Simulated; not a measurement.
One cell, run at 4 values of the density cutoff.
- system: Nb2N (P-31m, 9 atoms in the cell)
- method: DFT PBE, scalar-relativistic, plane waves, PAW; cutoff 420 eV, 12×12×8 k-mesh, Gaussian smearing of 0.1 eV
ΔE is the free energy less its value at the largest setting, 3780 eV.
Dashed lines or grey bands mark the tolerance: 0.005 eV/Å.
The atoms sit off their equilibrium sites.
Values: 840 eV, 1260 eV, 1680 eV and 3780 eV.

> How do the results converge (to 1 meV/atom and 0.005 eV/Å)?

The free energy is within 1 meV/atom of the largest setting's value at every setting shown, 840 eV included. The largest deviation is 0.2 meV/atom. The largest force is within 0.005 eV/Å of the largest setting's value at every setting shown, 840 eV included. The largest deviation is 0.0002 eV/Å.

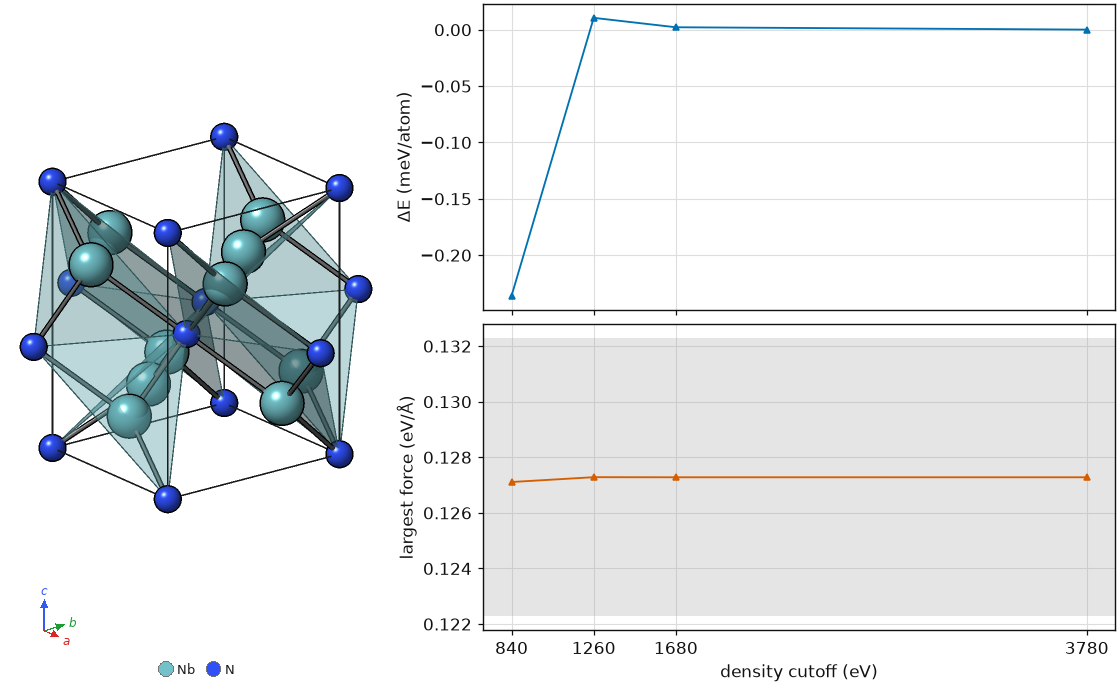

Beside the plot: the structure in its conventional cell.

Cost: 4 timed runs behind this (PBE single point; inputs of 9 atoms) took 53 to 72 s of wall time each, on 2 threads of Intel Xeon at 2.5 GHz (Skylake/Cascade Lake). The hosts were shared, and the program was a development build.
